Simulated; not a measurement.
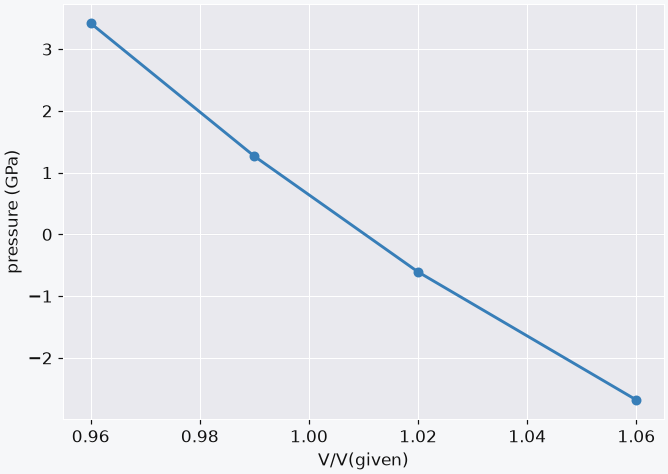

Plotted: pressure against V/V(given).

Method: periodic Kohn-Sham DFT of a crystal at fixed atoms, scaled to the stated factor times the given cell; pressure positive in compression, energy less spherical unpolarised free atoms. Level: PBEsol.

**For which of these solids was it computed?**
A. Ga, I4/mmm (No. 139), 17.6 Å³/atom
B. ZrRu, Pm-3m (No. 221), 17.2 Å³/atom
C. Li, P6_3/mmc (No. 194), 21.3 Å³/atom

A, Ga: pressure from −2.682 GPa to 3.418 GPa. The others give: ZrRu, pressure from −12.7 GPa to 9.9 GPa; Li, pressure from −1.282 GPa to −0.190 GPa.

For Ga, limits of the calculation: PAW files made with PBE; no gap: field gradients move with the k mesh; the atomic fractions, and in a volume scan the shape, are frozen while scaling, which makes layered, chain and framework solids too stiff.

For Li, limits of the calculation: the volumes run don't bracket the minimum of the energy, so any equilibrium value is extrapolated; the atomic fractions, and in a volume scan the shape, are frozen while scaling, which makes layered, chain and framework solids too stiff.

Run times: 17 timed runs behind this needed 1.4 to 18 s of wall time each (median 6.7 s), on one thread of various Arm Neoverse and Intel Xeon processors. Launch command: `dft run input.yaml --threads 1 --pin off --max-ram 3072MiB --backend cpu --events-out ev --progress --plain --runs-dir out`. The hosts were shared with other jobs. The program was a development build.
